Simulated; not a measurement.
Cu

```
Cu
1.0
    11.57025    0.00000    0.00000
     0.00000    2.23821    0.00000
    -4.59562    0.00000   21.74339
Cu
1
Direct
  0.50000 0.50000 0.50000
```

Space group P2/m; a cell that goes back to a database of computed crystals (as listed there, or changed since), not necessarily the ambient phase; computed without spin polarisation.

These are results of DFT r2SCAN, plane waves, PAW, not measurements.

### Predict the valence pseudo-density between the atoms.

Cu–Cu (2.24 Å): ρ is about 0.41 e/Å³ halfway.

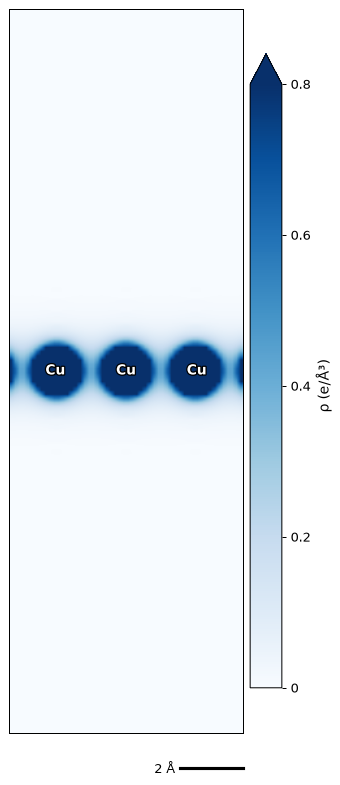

Computed valence pseudo-density on the (100) plane of the conventional cell. 

The density is the valence pseudo-density of a PAW calculation; it isn't the true density close to the nuclei.

The run behind this took 52 s of wall time on one thread of Intel Xeon 6975P-C (Granite Rapids). The host was shared, and the program was a development build.
